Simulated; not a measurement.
**Geometry relaxation, with input and output: CHSi6 (part 1 of 4)**

CHSi6 (slab, 8 atoms in the cell), computed with DFT PBEsol, scalar-relativistic, plane waves, PAW, spin-polarised.

The structure derives from a Materials Project entry. The input holds or restrains some coordinates. It belongs to a series of runs on one base structure; here: CH put at a bridge Si-Si site.

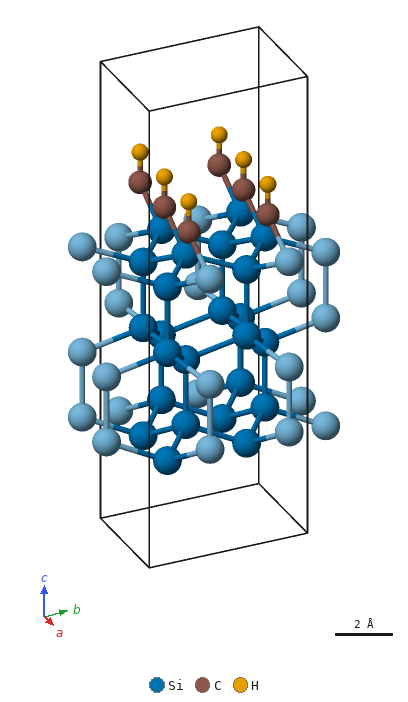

*The input geometry (ball-and-stick view of the 2 × 2 repeat of the cell, with the vacuum cut short, seen slightly off an axis; neighbours outside the cell are drawn fainter). An atom can appear more than once, as a periodic image.*

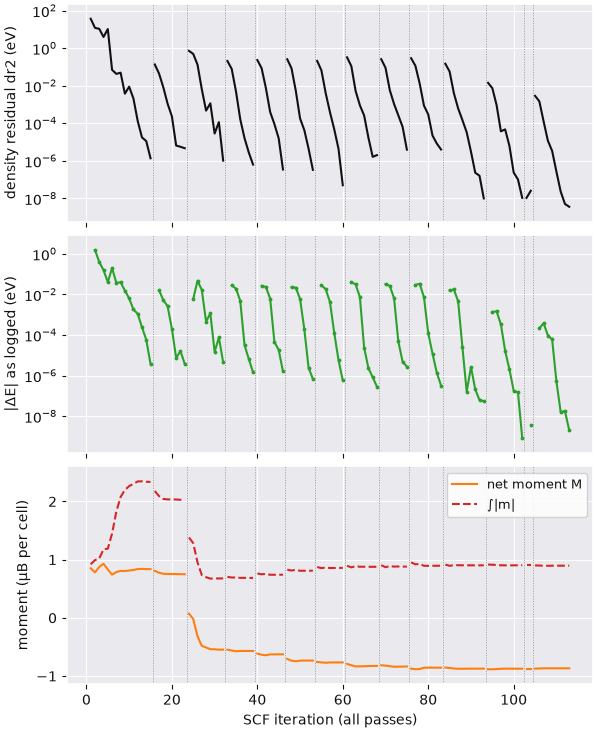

*Convergence of the self-consistent field: density residual dr2, size of the energy change and magnetic moment against the SCF iteration. The dotted lines part the SCF passes of the relaxation: geometry steps, rejected trials and re-solves on a re-selected basis.*

The 14 passes take 2 to 15 iterations each, 113 in all. The net moment goes from 0.9 to −0.9 μB per cell.

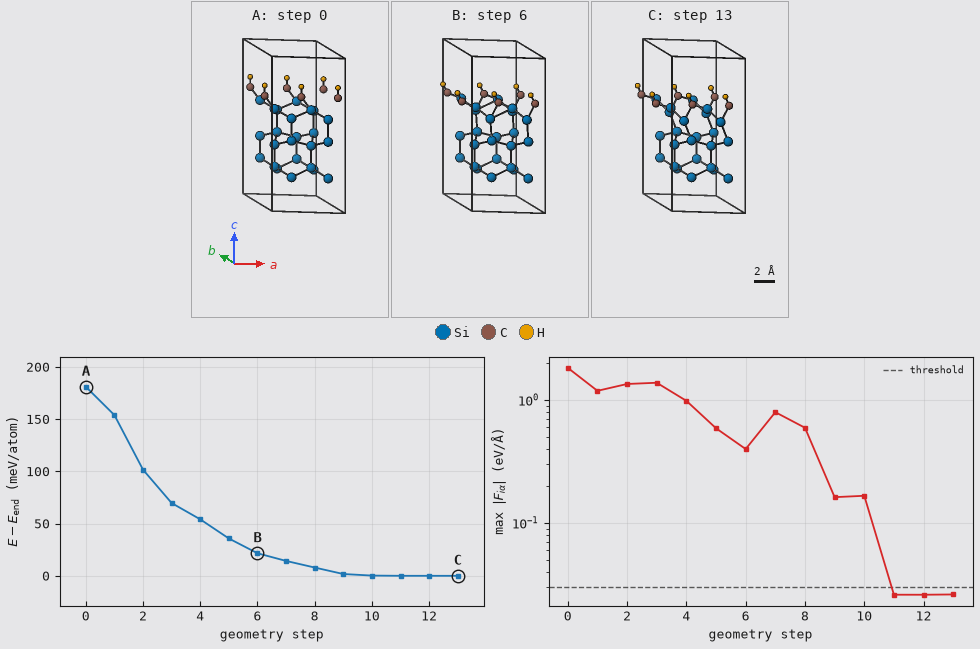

*Frames of the restrained relaxation (ball-and-stick view of the 2 × 2 repeat of the cell, with the vacuum cut short, seen slightly off an axis) above the curves, on which the letters mark them (the first geometry is step 0 here and step 1 in the log).*

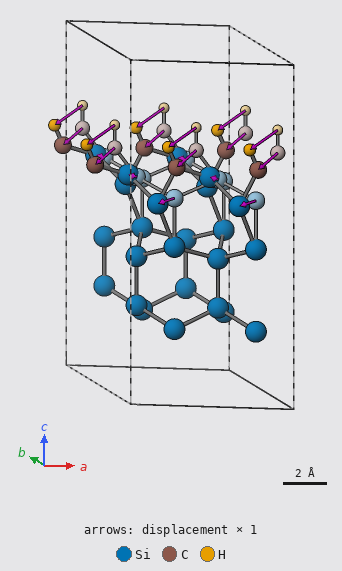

*Start (faint) and end (solid) with the displacements as pink arrows, at true length (ball-and-stick view of the 2 × 2 repeat of the cell, with the vacuum cut short, seen slightly off an axis).*

The atom that moves furthest is H8 (1.63 Å). By element the largest moves are H 1.63 Å, C 1.22 Å, Si 0.86 Å. The cell doesn't change. Among the contacts that change: Si5–C7 2.453 → 1.911 Å, Si5–Si6 2.308 → 2.819 Å, Si6–C7 1.879 → 1.795 Å, Si4–Si5 2.393 → 2.337 Å. New near contacts form: Si5–C7 (2.45 → 1.91 Å). Among the angles that change: Si3–Si4–Si5 109.0° → 131.1°, Si4–Si5–Si6 106.9° → 121.5°, Si3–Si4–Si5 109.0° → 98.5°. After 13 geometry steps the energy has fallen by 181 meV per atom. Largest force component left free by the constraints: 1.8 eV/Å at the start, 0.026 eV/Å at the end. (Atoms are counted from 1 in the order of the input.)

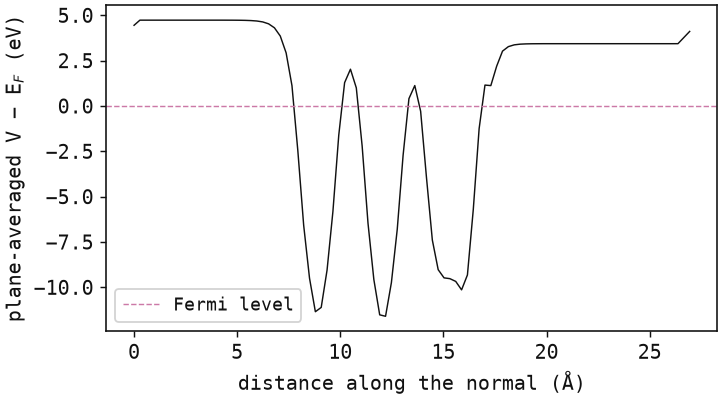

*Plane average of the electrostatic potential energy of an electron across the cell, from the Fermi level.*

The vacuum level lies 3.43 eV above the Fermi level on the upper side and 4.73 eV on the lower.

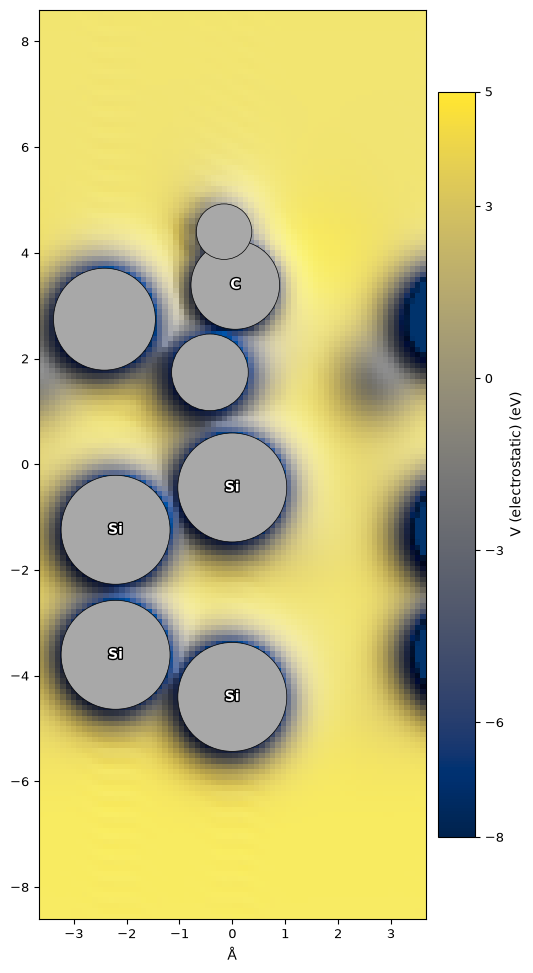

*Electrostatic potential energy of an electron on the (110) plane of the calculation cell, a cut from vacuum to vacuum. Grey discs, where drawn, cover atomic cores.*

Atoms in the plane: Si and C. In a PAW calculation such maps are meaningful between the atoms, not at the nuclei.

The input and output of the run follow.

Input
```yaml
crystal:
  lattice:
    - [3.824888353, 0.0, 0.0]
    - [-1.9124441765, 3.3124504803, 0.0]
    - [0.0, 0.0, 27.2211317404]
  atoms:
    - { symbol: Si, position: [0.6666666667, 0.3333333333, 0.3122574066] }
    - { symbol: Si, position: [0.3333333333, 0.6666666667, 0.3415299164] }
    - { symbol: Si, position: [0.3333333333, 0.6666666667, 0.4284226886] }
    - { symbol: Si, position: [0.6666666667, 0.3333333333, 0.4564202393] }
    - { symbol: Si, position: [0.6666666667, 0.3333333333, 0.5443410654] }
    - { symbol: Si, position: [0.3333333333, 0.6666666667, 0.5689762193] }
    - { symbol: C, position: [0.0, 0.5, 0.6248151908], spin: 1.0 }
    - { symbol: H, position: [0.0, 0.5, 0.6652249729] }
basis:
  ecutwfc: 420
kpoints:
  mp_grid: { grid: [9, 9, 1] }
hamiltonian:
  xc: pbesol
scf:
  occupations: { method: gaussian, width: 0.05 }
output:
  forces: true
  eigenvalues: true
  populations: true
  write_density: true
  write_potential: true
  elf: true
  volumetric_format: npy
magnetization:
  spin_polarized: true
relax:
  adjacent_minimum: "off"
  f_tol: 0.03
  max_steps: 70
  constraints: [{ sites: [0, 1, 2] }]
efield:
  axis: 3
  dipole_correction: true
  ramp_width: 0.04
```

Run as:
```bash
dft run input.yaml --threads 1 --pin off --max-ram 2560MiB --backend cpu --events-out ev --progress --plain --runs-dir out
```

Log
```
Engine: dft, x86_64-unknown-linux-gnu
Pseudopotentials: kind: paw
Pseudopotential: Si, paw, valence charge 4, recommended cutoff 420 eV (normal), Si.paw
Pseudopotential: C, paw, valence charge 4, recommended cutoff 420 eV (normal), C.paw
Pseudopotential: H, paw, valence charge 1, recommended cutoff 420 eV (normal), H.paw
Functional definition: PBEsol
  exchange = pbesol_x
  correlation = pbesol_c
Crystal: 8 atoms, lattice volume = 344.885 Å³
Basis set: ecut = 420 eV, 6739 PW (Γ), exchange–correlation on 54×54×384 points (8 copies of the dense FFT grid, shifted against one another)
Bands: 23, of which v1, the nominal top of the filled ones, is band 15 counted from 1 (14 counted from 0)
Symmetry: 2 space group operations
k-points: 25 of 81 (time reversal used)
Non-local potential: Si, projectors of the file, l = 0: 2, l = 1: 2, l = 2: 2
Non-local potential: C, projectors of the file, l = 0: 2, l = 1: 2, l = 2: 1
Non-local potential: H, projectors of the file, l = 0: 2, l = 1: 1
PAW form: soft (Blöchl's): semilocal exchange-correlation on the pseudo side does not see the compensation charge
PAW frozen core: Si, regenerated for the run's functional, and the local potential with it (the file was generated under x = pbe(κ = 0.804, μ = 0.2195149727645171), c = pbe(β = 0.06672455060314922))
PAW frozen core: C, regenerated for the run's functional, and the local potential with it (the file was generated under x = pbe(κ = 0.804, μ = 0.2195149727645171), c = pbe(β = 0.06672455060314922))
PAW one-centre angular grid: Si, 110 points (default); XC on 64 Gauss nodes
PAW one-centre angular grid: C, 110 points (default); XC on 64 Gauss nodes
PAW one-centre angular grid: H, 110 points (default); XC on 64 Gauss nodes
Initial density: superposition of atomic densities (neutral atoms: chi_scale 0, normalization atom)
Starting moments: Σ|m| = 1 μB on 1 of 8 sites
Initial wavefunctions: pseudopotential atomic-orbital guess
Functional: x = pbesol(κ = 0.804, μ = 0.12345679012345678), c = pbesol(β = 0.046)
```

Cost: the PBEsol relaxation behind this (8 atoms in its input) needed 10 min of wall time on one thread of Intel Xeon Platinum 8488C (Sapphire Rapids), with a peak memory of 0.81 GiB. The host was shared with other jobs. The program was a development build.
